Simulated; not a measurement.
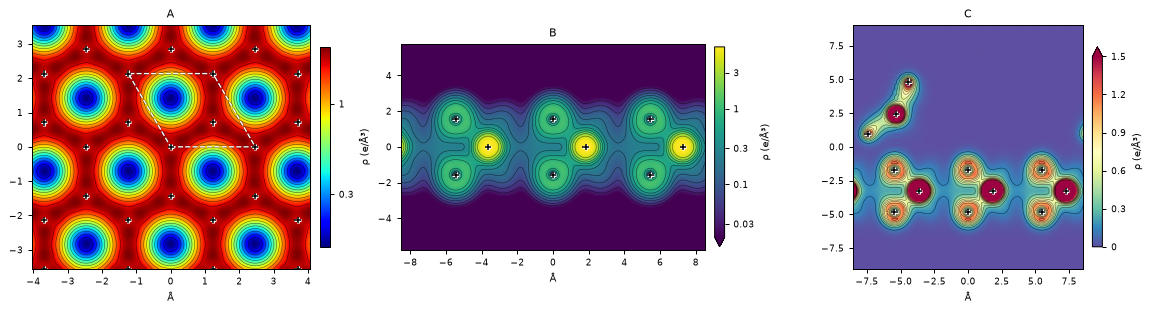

The valence charge density (pseudo) of 3 systems, each on a plane through atoms (crosses mark nuclei in the plane).

Level of theory: DFT PBE+D3(BJ), scalar-relativistic, plane waves, PAW.

System 1: GaMo9H9C3S18 (slab), the (110) plane of the calculation cell, a cut from vacuum to vacuum. Computed without spin polarisation.

System 2: MoS2 (slab), the (110) plane of the calculation cell, a cut from vacuum to vacuum. Computed without spin polarisation.

```yaml
crystal:
  lattice:
    - [9.45885, 0.00000, 0.00000]
    - [-4.72942, 8.19160, 0.00000]
    - [0.00000, 0.00000, 26.97823]
  atoms:
    - { symbol: S, position: [0.44444, 0.22222, 0.29654] }
    - { symbol: S, position: [0.44444, 0.55556, 0.29654] }
    - { symbol: S, position: [0.44444, 0.88889, 0.29654] }
    - { symbol: S, position: [0.77778, 0.22222, 0.29654] }
    - { symbol: S, position: [0.77778, 0.55556, 0.29654] }
    - { symbol: S, position: [0.77778, 0.88889, 0.29654] }
    - { symbol: S, position: [0.11111, 0.22222, 0.29654] }
    - { symbol: S, position: [0.11111, 0.55556, 0.29654] }
    - { symbol: S, position: [0.11111, 0.88889, 0.29654] }
    - { symbol: Mo, position: [0.22226, 0.11115, 0.35467] }
    - { symbol: Mo, position: [0.22212, 0.44439, 0.35474] }
    - { symbol: Mo, position: [0.22226, 0.77778, 0.35467] }
    - { symbol: Mo, position: [0.55545, 0.11106, 0.35466] }
    - { symbol: Mo, position: [0.55559, 0.44452, 0.35463] }
    - { symbol: Mo, position: [0.55561, 0.77772, 0.35462] }
    - { symbol: Mo, position: [0.88884, 0.11112, 0.35467] }
    - { symbol: Mo, position: [0.88884, 0.44440, 0.35467] }
    - { symbol: Mo, position: [0.88897, 0.77782, 0.35460] }
    - { symbol: S, position: [0.44464, 0.22265, 0.41269] }
    - { symbol: S, position: [0.44452, 0.55559, 0.41285] }
    - { symbol: S, position: [0.44466, 0.88861, 0.41267] }
    - { symbol: S, position: [0.77746, 0.22210, 0.41241] }
    - { symbol: S, position: [0.77782, 0.55567, 0.41276] }
    - { symbol: S, position: [0.77782, 0.88882, 0.41276] }
    - { symbol: S, position: [0.11094, 0.22204, 0.41288] }
    - { symbol: S, position: [0.11093, 0.55557, 0.41288] }
    - { symbol: S, position: [0.11122, 0.88894, 0.41285] }
```

System 3: C, the (001) plane of the conventional cell. Space group R-3m.

**Match each panel to its system.**

Panel A is system 3, C: the plane holds C. C–C (1.42 Å): the density is about 2 e/Å³ at the midpoint. Panel B is system 2, MoS2: the plane holds S and Mo. Mo–S (2.40 Å): ρ is about 0.61 e/Å³ halfway. Panel C is system 1, GaMo9H9C3S18: the plane holds S, Mo, Ga and H. Mo–S (2.40 Å): ρ at the midpoint is about 0.61 e/Å³.

Wall time of the runs: PBE+D3(BJ) single point (2 runs, 27 to 40 atoms), 16 to 23 s each on 8 threads of Arm Neoverse V1; PBE+D3(BJ) cell relaxation (2 atoms), 23 s on one thread of Intel Xeon Platinum 8375C (Ice Lake). Launch command of the longest: `dft run input.yaml --threads 1 --pin off --max-ram 2560MiB --backend cpu --events-out ev --progress --plain --runs-dir out`. Each time covers all that its run computed. The hosts were shared, so the times are rough. The program was a development build.
